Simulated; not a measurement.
NbN: geometry relaxation (part 1 of 2)

System: NbN (P6₃/mmc, 8 atoms in the cell).
Method: DFT, PBE, plane waves, PAW, no spin polarisation.

The structure derives from a Materials Project entry. Figures and captions count atoms from 1; the log counts them from 0 in places.

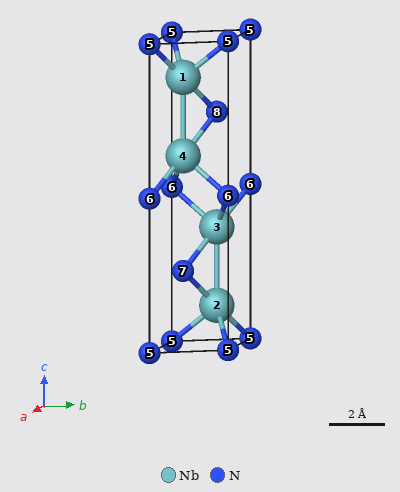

Figure 1. The structure as given in the input (ball-and-stick view of the cell of the calculation, seen slightly off an axis; atoms are numbered from 1 in the order of the input). Near neighbours in the crystal (not all of them lie inside the picture): Nb has 6 N at 2.22 to 2.24 Å and 7 Nb at 2.90 to 2.96 Å; N has 6 Nb at 2.22 to 2.24 Å.

### The input
```yaml
crystal:
  lattice:
    - [2.9640538288, 0.0, 0.0]
    - [-1.4820269144, 2.5669459139, 0.0]
    - [0.0, 0.0, 11.4368775852]
  atoms:
    - { symbol: Nb, position: [0.6666666667, 0.3333333333, 0.8769730246] }
    - { symbol: Nb, position: [0.3333333333, 0.6666666667, 0.1230269754] }
    - { symbol: Nb, position: [0.3333333333, 0.6666666667, 0.3769730246] }
    - { symbol: Nb, position: [0.6666666667, 0.3333333333, 0.6230269754] }
    - { symbol: "N", position: [0.0, 0.0, 0.0] }
    - { symbol: "N", position: [0.0, 0.0, 0.5] }
    - { symbol: "N", position: [0.6666666667, 0.3333333333, 0.25] }
    - { symbol: "N", position: [0.3333333333, 0.6666666667, 0.75] }
basis:
  ecutwfc: 420
kpoints:
  mp_grid: { grid: [6, 6, 2] }
hamiltonian:
  xc: pbe
scf:
  occupations: { method: fermi_dirac, width: 0.15 }
output:
  forces: true
  stress: true
  eigenvalues: true
relax:
  adjacent_minimum: "off"
  f_tol: 0.001
  max_steps: 60
  cell: { stress_tol: 0.01 }
```

Launched with:
```bash
dft run input.yaml --threads 1 --pin off --max-ram 2560MiB --backend cpu --events-out ev --progress --plain --runs-dir out
```

### Output
```
band count auto-derived: 45 (N_el = 72.0; filled up to band 36; 44 by the electrons, moments and atoms)
Engine: dft, aarch64-unknown-linux-gnu
Pseudopotentials: kind: paw
Pseudopotential: Nb, paw, valence charge 13, recommended cutoff 420 eV (normal), Nb.paw
Pseudopotential: N, paw, valence charge 5, recommended cutoff 420 eV (normal), N.paw
Functional definition: PBE
  parameter kappa = 0.804
  parameter beta = 0.06672455060314922
  exchange = pbe_x(kappa = kappa, mu = beta*pi^2/3)
  correlation = pbe_c(beta = beta)
Crystal: 8 atoms, lattice volume = 87.018 Å³
Basis set: ecut = 420 eV, 1671 PW (Γ), exchange–correlation on 40×40×160 points (8 copies of the dense FFT grid, shifted against one another)
Bands: 45, of which v1, the nominal top of the filled ones, is band 36 counted from 1 (35 counted from 0)
Symmetry: 24 space group operations
Space group: P63/mmc (ITA 194), of the structure as read, at distance tolerance 4.4e-5 Å
k-points: 14 of 72
Non-local potential: Nb, projectors of the file, l = 0: 3, l = 1: 2, l = 2: 2, l = 3: 1
Non-local potential: N, projectors of the file, l = 0: 2, l = 1: 2, l = 2: 1
PAW form: soft (Blöchl's): semilocal exchange-correlation on the pseudo side does not see the compensation charge
PAW one-centre angular grid: Nb, 590 points (default); XC on 64 Gauss nodes
PAW one-centre angular grid: N, 110 points (default); XC on 64 Gauss nodes
Initial density: superposition of atomic densities (neutral atoms: chi_scale 0, normalization atom), corrected by the library's trained network
Initial wavefunctions: pseudopotential atomic-orbital guess
Functional: x = pbe(κ = 0.804, μ = 0.2195149727645171), c = pbe(β = 0.06672455060314922)
SCF iter   1: F=—  HF=-19752.897751 eV  |F-HF|=—  |Δ(HF+E_count)|=         —  Δρ=8.26e-3  dr2=5.50e-2  ethr=1.77e-3  ⟨swp⟩=5.0  Hψ=2381  notcnv=0
preconditioner: auto → Kerker (q_TF=auto, 2.643 Å⁻¹)  [metal: Δε(μ)=0.101 eV  Ē_g=8.721 eV  σ=0.150 eV  W_gap=0.16  n_scr=26 (ndim 8)  ℏωp=25.2 eV  f_vac=0.000  D(μ)=3.90/eV (n_scr^D=40)]
SCF iter   2: F=—  HF=-19752.887686 eV  |F-HF|=—  |Δ(HF+E_count)|=   1.01e-2  Δρ=4.15e-3  dr2=1.34e-2  ethr=7.64e-5  ⟨swp⟩=1.1  Hψ=744  notcnv=0
SCF iter   3: F=—  HF=-19752.885366 eV  |F-HF|=—  |Δ(HF+E_count)|=   2.32e-3  Δρ=9.30e-4  dr2=7.41e-4  ethr=1.86e-5  ⟨swp⟩=2.4  Hψ=933  notcnv=0
SCF iter   4: F=—  HF=-19752.885265 eV  |F-HF|=—  |Δ(HF+E_count)|=   1.01e-4  Δρ=2.14e-4  dr2=4.02e-5  ethr=1.03e-6  ⟨swp⟩=2.2  Hψ=885  notcnv=0
SCF iter   5: F=—  HF=-19752.885296 eV  |F-HF|=—  |Δ(HF+E_count)|=   3.10e-5  Δρ=6.59e-5  dr2=3.61e-6  ethr=5.58e-8  ⟨swp⟩=2.0  Hψ=843  notcnv=0
SCF iter   6: F=—  HF=-19752.885296 eV  |F-HF|=—  |Δ(HF+E_count)|=   2.50e-7  Δρ=1.58e-5  dr2=3.10e-7  ethr=5.02e-9  ⟨swp⟩=2.0  Hψ=896  notcnv=0
SCF iter   7: F=-19752.885296 eV  HF=-19752.885296 eV  |F-HF|=2.08e-8  |Δ(HF+E_count)|=   4.60e-8  Δρ=3.74e-6  dr2=3.30e-8  ethr=1.39e-10  ⟨swp⟩=5.5  Hψ=2195  notcnv=0
SCF 1 converged in 7 iterations: F = -19752.885296 eV  dr2 = 3.30e-8
  greatest PAW one-centre occupation: 0.998 electrons in one spin orbital (limit 2), on the Nb atom at site 3 (counted from 0), in its partial waves of l = 0
relax step   1: F+E_penalty+E_count = -19752.88529585 eV  Δ(F+E_penalty+E_count) = +0.000e0 eV  max|allowed force component| = 1.699e-2 eV/Å  Δτ_max = 0.0000 Å  P = +0.371 GPa  Ω = 87.018 Å³  (7 SCF iters, dr2 threshold 1.00e-7 eV, accepted)
Crystal: 8 atoms, lattice volume = 87.590 Å³
Basis set: ecut = 420 eV, 1657 PW (Γ), exchange–correlation on 40×40×160 points (8 copies of the dense FFT grid, shifted against one another)
Initial density: handed on by an earlier stage of this run
Initial wavefunctions: those handed on with the density
iter 1 solved again at ethr=1.49e-5 eV; its pass at ethr=3.10e-3 eV (dr2=1.07e-2 eV) is discarded
SCF iter   1: F=—  HF=-19752.898039 eV  |F-HF|=—  |Δ(HF+E_count)|=         —  Δρ=3.47e-3  dr2=1.13e-2  ethr=1.49e-5  ⟨swp⟩=2.1  Hψ=3481  notcnv=0
preconditioner: auto → Kerker (q_TF=auto, 2.641 Å⁻¹)  [metal: Δε(μ)=0.075 eV  Ē_g=8.666 eV  σ=0.150 eV  W_gap=0.12  n_scr=26 (ndim 8)  ℏωp=25.1 eV  f_vac=0.000  D(μ)=4.63/eV (n_scr^D=52)]
SCF iter   2: F=—  HF=-19752.895852 eV  |F-HF|=—  |Δ(HF+E_count)|=   2.19e-3  Δρ=2.05e-3  dr2=4.40e-3  ethr=1.49e-5  ⟨swp⟩=1.1  Hψ=637  notcnv=0
SCF iter   3: F=—  HF=-19752.894546 eV  |F-HF|=—  |Δ(HF+E_count)|=   1.31e-3  Δρ=3.73e-4  dr2=1.10e-4  ethr=6.11e-6  ⟨swp⟩=2.9  Hψ=1139  notcnv=0
SCF iter   4: F=—  HF=-19752.894582 eV  |F-HF|=—  |Δ(HF+E_count)|=   3.55e-5  Δρ=1.01e-4  dr2=1.21e-5  ethr=1.53e-7  ⟨swp⟩=2.6  Hψ=968  notcnv=0
SCF iter   5: F=—  HF=-19752.894581 eV  |F-HF|=—  |Δ(HF+E_count)|=   2.59e-7  Δρ=2.10e-5  dr2=1.39e-6  ethr=1.68e-8  ⟨swp⟩=2.7  Hψ=905  notcnv=0
SCF iter   6: F=-19752.894581 eV  HF=-19752.894581 eV  |F-HF|=1.04e-7  |Δ(HF+E_count)|=   1.94e-7  Δρ=6.63e-6  dr2=1.36e-7  ethr=1.11e-9  ⟨swp⟩=6.0  Hψ=2390  notcnv=0
SCF 2 converged in 6 iterations: F = -19752.894581 eV  dr2 = 1.36e-7
relax step   2: F+E_penalty+E_count = -19752.89458102 eV  Δ(F+E_penalty+E_count) = -9.285e-3 eV  max|allowed force component| = 2.190e-1 eV/Å  Δτ_max = 0.0023 Å  P = -0.783 GPa  Ω = 87.590 Å³  energy of the carried Pulay correction = -1.417e-3 eV  (6 SCF iters, dr2 threshold 8.00e-7 eV, accepted)
Crystal: 8 atoms, lattice volume = 87.287 Å³
iter 1 solved again at ethr=6.81e-6 eV; its pass at ethr=3.10e-3 eV (dr2=4.90e-3 eV) is discarded
SCF iter   1: F=—  HF=-19752.900599 eV  |F-HF|=—  |Δ(HF+E_count)|=         —  Δρ=1.84e-3  dr2=4.25e-3  ethr=6.81e-6  ⟨swp⟩=2.2  Hψ=2836  notcnv=0
preconditioner: auto → Kerker (q_TF=auto, 2.642 Å⁻¹)  [metal: Δε(μ)=0.037 eV  Ē_g=8.695 eV  σ=0.150 eV  W_gap=0.06  n_scr=26 (ndim 8)  ℏωp=25.1 eV  f_vac=0.000  D(μ)=4.59/eV (n_scr^D=52)]
SCF iter   2: F=—  HF=-19752.900041 eV  |F-HF|=—  |Δ(HF+E_count)|=   5.58e-4  Δρ=7.50e-4  dr2=8.95e-4  ethr=5.90e-6  ⟨swp⟩=2.1  Hψ=732  notcnv=0
SCF iter   3: F=—  HF=-19752.899865 eV  |F-HF|=—  |Δ(HF+E_count)|=   1.76e-4  Δρ=2.32e-4  dr2=1.38e-4  ethr=1.24e-6  ⟨swp⟩=2.0  Hψ=745  notcnv=0
SCF iter   4: F=—  HF=-19752.899892 eV  |F-HF|=—  |Δ(HF+E_count)|=   2.71e-5  Δρ=8.18e-5  dr2=5.37e-6  ethr=1.91e-7  ⟨swp⟩=2.1  Hψ=825  notcnv=0
SCF iter   5: F=—  HF=-19752.899891 eV  |F-HF|=—  |Δ(HF+E_count)|=   1.49e-6  Δρ=2.12e-5  dr2=9.26e-7  ethr=7.46e-9  ⟨swp⟩=2.1  Hψ=931  notcnv=0
SCF iter   6: F=-19752.899891 eV  HF=-19752.899891 eV  |F-HF|=6.22e-8  |Δ(HF+E_count)|=   1.18e-7  Δρ=7.92e-6  dr2=8.05e-8  ethr=1.11e-9  ⟨swp⟩=5.3  Hψ=2252  notcnv=0
SCF 3 converged in 6 iterations: F = -19752.899891 eV  dr2 = 8.05e-8
  greatest PAW one-centre occupation: 0.998 electrons in one spin orbital (limit 2), on the Nb atom at site 1 (counted from 0), in its partial waves of l = 0
relax step   3: F+E_penalty+E_count = -19752.89989059 eV  Δ(F+E_penalty+E_count) = -5.310e-3 eV  max|allowed force component| = 3.166e-2 eV/Å  Δτ_max = 0.0061 Å  P = +0.080 GPa  Ω = 87.287 Å³  energy of the carried Pulay correction = -6.672e-4 eV  (6 SCF iters, dr2 threshold 8.00e-7 eV, accepted)
Crystal: 8 atoms, lattice volume = 87.298 Å³
iter 1 solved again at ethr=1.56e-7 eV; its pass at ethr=3.10e-3 eV (dr2=1.13e-4 eV) is discarded
SCF iter   1: F=—  HF=-19752.899958 eV  |F-HF|=—  |Δ(HF+E_count)|=         —  Δρ=2.63e-4  dr2=9.29e-5  ethr=1.56e-7  ⟨swp⟩=2.4  Hψ=2815  notcnv=0
preconditioner: auto → Kerker (q_TF=auto, 2.642 Å⁻¹)  [metal: Δε(μ)=0.022 eV  Ē_g=8.689 eV  σ=0.150 eV  W_gap=0.04  n_scr=26 (ndim 8)  ℏωp=25.1 eV  f_vac=0.000  D(μ)=4.55/eV (n_scr^D=52)]
SCF iter   2: F=—  HF=-19752.900006 eV  |F-HF|=—  |Δ(HF+E_count)|=   4.78e-5  Δρ=1.19e-4  dr2=2.39e-5  ethr=1.29e-7  ⟨swp⟩=2.0  Hψ=706  notcnv=0
SCF iter   3: F=—  HF=-19752.900007 eV  |F-HF|=—  |Δ(HF+E_count)|=   1.72e-6  Δρ=3.90e-5  dr2=4.85e-6  ethr=3.33e-8  ⟨swp⟩=2.1  Hψ=717  notcnv=0
SCF iter   4: F=—  HF=-19752.900006 eV  |F-HF|=—  |Δ(HF+E_count)|=   1.12e-6  Δρ=1.62e-5  dr2=2.64e-7  ethr=6.73e-9  ⟨swp⟩=2.0  Hψ=828  notcnv=0
iter 5 did not close the SCF: its close was put off for the readings that it lacked (scf_convergence_deferred on its scf_iter line)
SCF iter   5: F=-19752.900006 eV  HF=-19752.900006 eV  |F-HF|=1.02e-8  |Δ(HF+E_count)|=   6.02e-8  Δρ=4.60e-6  dr2=2.03e-8  ethr=3.67e-10  ⟨swp⟩=2.0  Hψ=918  notcnv=0
SCF iter   6: F=-19752.900006 eV  HF=-19752.900006 eV  |F-HF|=2.10e-9  |Δ(HF+E_count)|=  9.28e-10  Δρ=1.70e-6  dr2=3.27e-9  ethr=2.82e-11  ⟨swp⟩=2.0  Hψ=2029  notcnv=0
SCF 4 converged in 6 iterations: F = -19752.900006 eV  dr2 = 3.27e-9
relax step   4: F+E_penalty+E_count = -19752.90000607 eV  Δ(F+E_penalty+E_count) = -1.155e-4 eV  max|allowed force component| = 5.584e-3 eV/Å  Δτ_max = 0.0012 Å  P = +0.015 GPa  Ω = 87.298 Å³  energy of the carried Pulay correction = -6.943e-4 eV  (6 SCF iters, dr2 threshold 8.30e-8 eV, accepted)
Crystal: 8 atoms, lattice volume = 87.297 Å³
iter 1 solved again at ethr=1.82e-8 eV; its pass at ethr=3.10e-3 eV (dr2=1.31e-5 eV) is discarded
SCF iter   1: F=—  HF=-19752.899969 eV  |F-HF|=—  |Δ(HF+E_count)|=         —  Δρ=1.00e-4  dr2=1.24e-5  ethr=1.82e-8  ⟨swp⟩=3.1  Hψ=2934  notcnv=0
preconditioner: auto → Kerker (q_TF=auto, 2.642 Å⁻¹)  [metal: Δε(μ)=0.013 eV  Ē_g=8.688 eV  σ=0.150 eV  W_gap=0.02  n_scr=26 (ndim 8)  ℏωp=25.1 eV  f_vac=0.000  D(μ)=4.54/eV (n_scr^D=52)]
SCF iter   2: F=—  HF=-19752.900024 eV  |F-HF|=—  |Δ(HF+E_count)|=   5.51e-5  Δρ=5.19e-5  dr2=3.71e-6  ethr=1.72e-8  ⟨swp⟩=1.7  Hψ=691  notcnv=0
SCF iter   3: F=—  HF=-19752.900023 eV  |F-HF|=—  |Δ(HF+E_count)|=   5.78e-7  Δρ=1.78e-5  dr2=8.01e-7  ethr=5.15e-9  ⟨swp⟩=2.6  Hψ=897  notcnv=0
SCF iter   4: F=—  HF=-19752.900023 eV  |F-HF|=—  |Δ(HF+E_count)|=   1.53e-7  Δρ=5.53e-6  dr2=6.00e-8  ethr=1.11e-9  ⟨swp⟩=2.0  Hψ=798  notcnv=0
iter 5 did not close the SCF: its close was put off for the readings that it lacked (scf_convergence_deferred on its scf_iter line)
SCF iter   5: F=-19752.900023 eV  HF=-19752.900023 eV  |F-HF|=1.96e-9  |Δ(HF+E_count)|=   9.79e-9  Δρ=1.30e-6  dr2=3.23e-9  ethr=8.34e-11  ⟨swp⟩=2.0  Hψ=848  notcnv=0
SCF iter   6: F=-19752.900023 eV  HF=-19752.900023 eV  |F-HF|=2.76e-10  |Δ(HF+E_count)|=  3.53e-10  Δρ=4.33e-7  dr2=3.56e-10  ethr=4.49e-12  ⟨swp⟩=2.0  Hψ=1909  notcnv=0
SCF 5 converged in 6 iterations: F = -19752.900023 eV  dr2 = 3.56e-10
relax step   5: F+E_penalty+E_count = -19752.90002300 eV  Δ(F+E_penalty+E_count) = -1.693e-5 eV  max|allowed force component| = 1.633e-4 eV/Å  Δτ_max = 0.0004 Å  P = +0.002 GPa  Ω = 87.297 Å³  energy of the carried Pulay correction = -6.917e-4 eV  (6 SCF iters, dr2 threshold 1.14e-8 eV, accepted)
Initial wavefunctions: pseudopotential atomic-orbital guess (no wavefunctions were taken with the density)
iter 1 solved again at ethr=3.25e-8 eV; its pass at ethr=3.10e-3 eV (dr2=2.34e-5 eV) is discarded
SCF iter   1: F=—  HF=-19752.900982 eV  |F-HF|=—  |Δ(HF+E_count)|=         —  Δρ=8.08e-5  dr2=5.57e-7  ethr=3.25e-8  ⟨swp⟩=3.8  Hψ=4196  notcnv=0
preconditioner: auto → Kerker (q_TF=auto, 2.642 Å⁻¹)  [metal: Δε(μ)=0.012 eV  Ē_g=8.688 eV  σ=0.150 eV  W_gap=0.02  n_scr=26 (ndim 8)  ℏωp=25.1 eV  f_vac=0.000  D(μ)=4.54/eV (n_scr^D=52)]
SCF iter   2: F=—  HF=-19752.901046 eV  |F-HF|=—  |Δ(HF+E_count)|=   6.42e-5  Δρ=4.32e-5  dr2=1.53e-7  ethr=7.74e-10  ⟨swp⟩=2.0  Hψ=840  notcnv=0
SCF iter   3: F=—  HF=-19752.901047 eV  |F-HF|=—  |Δ(HF+E_count)|=   1.06e-6  Δρ=1.84e-6  dr2=8.29e-10  ethr=2.13e-10  ⟨swp⟩=2.0  Hψ=913  notcnv=0
SCF iter   4: F=—  HF=-19752.901047 eV  |F-HF|=—  |Δ(HF+E_count)|=   1.78e-9  Δρ=4.74e-7  dr2=9.57e-11  ethr=1.15e-12  ⟨swp⟩=2.0  Hψ=1097  notcnv=0
SCF iter   5: F=—  HF=-19752.901047 eV  |F-HF|=—  |Δ(HF+E_count)|=  5.82e-11  Δρ=1.13e-7  dr2=1.66e-11  ethr=1.00e-12  ⟨swp⟩=1.0  Hψ=630  notcnv=0
iter 6 did not close the SCF: its close was put off for the readings that it lacked (scf_convergence_deferred on its scf_iter line)
SCF iter   6: F=-19752.901047 eV  HF=-19752.901047 eV  |F-HF|=3.64e-12  |Δ(HF+E_count)|=  3.64e-12  Δρ=2.80e-8  dr2=1.05e-12  ethr=1.00e-12  ⟨swp⟩=1.0  Hψ=630  notcnv=0
iter 7 did not close the SCF: its close was put off for the readings that it lacked (scf_convergence_deferred on its scf_iter line)
SCF iter   7: F=-19752.901047 eV  HF=-19752.901047 eV  |F-HF|=3.64e-12  |Δ(HF+E_count)|=    0.00e0  Δρ=1.38e-8  dr2=3.57e-13  ethr=1.00e-12  ⟨swp⟩=1.0  Hψ=630  notcnv=0
iter 8 did not close the SCF: its close was put off for the readings that it lacked (scf_convergence_deferred on its scf_iter line)
SCF iter   8: F=-19752.901047 eV  HF=-19752.901047 eV  |F-HF|=0.00e0  |Δ(HF+E_count)|=  3.64e-12  Δρ=3.95e-9  dr2=1.33e-14  ethr=1.00e-12  ⟨swp⟩=1.0  Hψ=630  notcnv=0
iter 9 did not close the SCF: its close was put off for the readings that it lacked (scf_convergence_deferred on its scf_iter line)
SCF iter   9: F=-19752.901047 eV  HF=-19752.901047 eV  |F-HF|=3.64e-12  |Δ(HF+E_count)|=  7.28e-12  Δρ=3.41e-9  dr2=1.99e-14  ethr=1.00e-12  ⟨swp⟩=1.0  Hψ=630  notcnv=0
SCF iter  10: F=-19752.901047 eV  HF=-19752.901047 eV  |F-HF|=7.28e-12  |Δ(HF+E_count)|=    0.00e0  Δρ=4.69e-10  dr2=3.65e-16  ethr=1.00e-12  ⟨swp⟩=2.1  Hψ=1602  notcnv=0
SCF 6 converged in 10 iterations: F = -19752.901047 eV  dr2 = 3.65e-16
relax step   6: F+E_penalty+E_count = -19752.90104719 eV  Δ(F+E_penalty+E_count) = -1.024e-3 eV  max|allowed force component| = 1.999e-4 eV/Å  Δτ_max = 0.0000 Å  P = +0.024 GPa  Ω = 87.297 Å³  stress off target by 6.25e-2 GPa  SCF on the basis re-selected at this cell (its energy is not comparable with the rows above)  (10 SCF iters)
basis re-selected at this cell: Δ(F+E_penalty+E_count) = -1.024e-3 eV, ΔP = +0.022 GPa vs the last step (what re-selecting the basis moved, of the pressure what is left beyond the Pulay correction that the steps carried, after the strain that the cell walked since its last selection, with what the two solves' SCF thresholds leave and, on support functions, any second-order correction that the steps lacked; it is no measure of the basis error at this ecutwfc). This SCF's stress stands 6.25e-2 GPa from its target on what of the cell is left free (relax.cell.stress_tol is 1.00e-2 GPa) and its largest allowed force component is 2.00e-4 eV/Å (relax.f_tol is 1.00e-3 eV/Å): not within both, so this SCF does not close the relaxation
Crystal: 8 atoms, lattice volume = 87.310 Å³
iter 1 solved again at ethr=1.18e-8 eV; its pass at ethr=3.10e-3 eV (dr2=8.50e-6 eV) is discarded
SCF iter   1: F=—  HF=-19752.900972 eV  |F-HF|=—  |Δ(HF+E_count)|=         —  Δρ=1.02e-4  dr2=1.05e-5  ethr=1.18e-8  ⟨swp⟩=3.2  Hψ=3032  notcnv=0
preconditioner: auto → Kerker (q_TF=auto, 2.642 Å⁻¹)  [metal: Δε(μ)=0.023 eV  Ē_g=8.688 eV  σ=0.150 eV  W_gap=0.04  n_scr=26 (ndim 8)  ℏωp=25.1 eV  f_vac=0.000  D(μ)=4.56/eV (n_scr^D=52)]
SCF iter   2: F=—  HF=-19752.901027 eV  |F-HF|=—  |Δ(HF+E_count)|=   5.54e-5  Δρ=5.92e-5  dr2=4.00e-6  ethr=1.18e-8  ⟨swp⟩=1.1  Hψ=640  notcnv=0
SCF iter   3: F=—  HF=-19752.901026 eV  |F-HF|=—  |Δ(HF+E_count)|=   1.10e-6  Δρ=1.33e-5  dr2=3.38e-7  ethr=5.56e-9  ⟨swp⟩=2.7  Hψ=1022  notcnv=0
SCF iter   4: F=—  HF=-19752.901026 eV  |F-HF|=—  |Δ(HF+E_count)|=   6.37e-8  Δρ=4.72e-6  dr2=3.86e-8  ethr=4.70e-10  ⟨swp⟩=2.1  Hψ=808  notcnv=0
iter 5 did not close the SCF: its close was put off for the readings that it lacked (scf_convergence_deferred on its scf_iter line)
SCF iter   5: F=-19752.901026 eV  HF=-19752.901026 eV  |F-HF|=3.91e-9  |Δ(HF+E_count)|=   6.16e-9  Δρ=1.24e-6  dr2=4.93e-9  ethr=5.36e-11  ⟨swp⟩=2.1  Hψ=827  notcnv=0
SCF iter   6: F=-19752.901026 eV  HF=-19752.901026 eV  |F-HF|=2.18e-10  |Δ(HF+E_count)|=  7.64e-10  Δρ=4.54e-7  dr2=3.14e-10  ethr=6.85e-12  ⟨swp⟩=2.1  Hψ=1941  notcnv=0
SCF 7 converged in 6 iterations: F = -19752.901026 eV  dr2 = 3.14e-10
relax step   7: F+E_penalty+E_count = -19752.90102628 eV  Δ(F+E_penalty+E_count) = +2.091e-5 eV  max|allowed force component| = 2.075e-4 eV/Å  Δτ_max = 0.0003 Å  P = +0.002 GPa  Ω = 87.310 Å³  energy of the carried Pulay correction = -4.032e-5 eV  (6 SCF iters, dr2 threshold 9.76e-9 eV, accepted)
iter 1 solved again at ethr=3.28e-8 eV; its pass at ethr=3.10e-3 eV (dr2=2.36e-5 eV) is discarded
```

A run of the PBE cell relaxation behind this (8 atoms in its input) took 48 s of wall time on one thread of Arm Neoverse N1, with a peak memory of 0.36 GiB. The host was shared, so the time is rough. The program was a development build.
